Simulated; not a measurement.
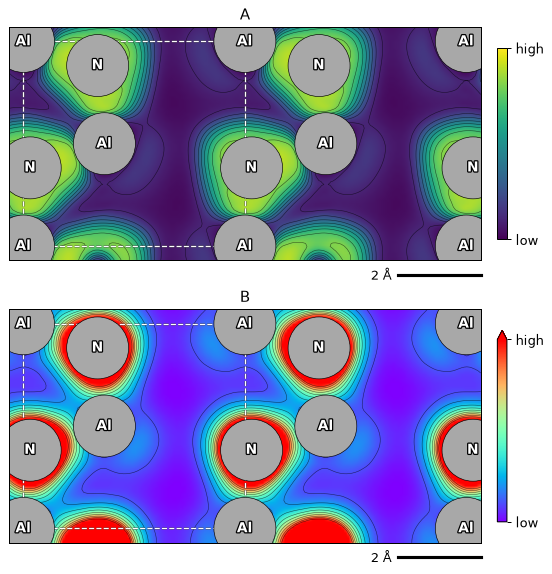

AlN: 2 fields on the (100) plane of the conventional cell, with unlabelled colour scales. Grey discs cover the atomic cores.

Space group Cmc2₁; not relaxed (largest force 0.5 eV/Å); PAW files of the earlier set (soft_1).

These are results of an electronic-structure code, DFT LDA, scalar-relativistic, plane waves, PAW, not measurements.

The panels show electron localisation function and valence pseudo-density in some order. Assign them.

Panel A: electron localisation function. Panel B: valence pseudo-density. From the grid: Al–N (1.90 Å): the density is about 0.69 e/Å³ at the midpoint; the ELF peaks at about 0.90 between the atoms, as expected for a shared but strongly polarised pair.

Timing: the LDA single point behind this (4 atoms in its input) took 14 s (wall time) on one thread of Arm Neoverse N1, with a peak memory of 0.34 GiB. The host was shared, so the time is rough. The program was a development build.
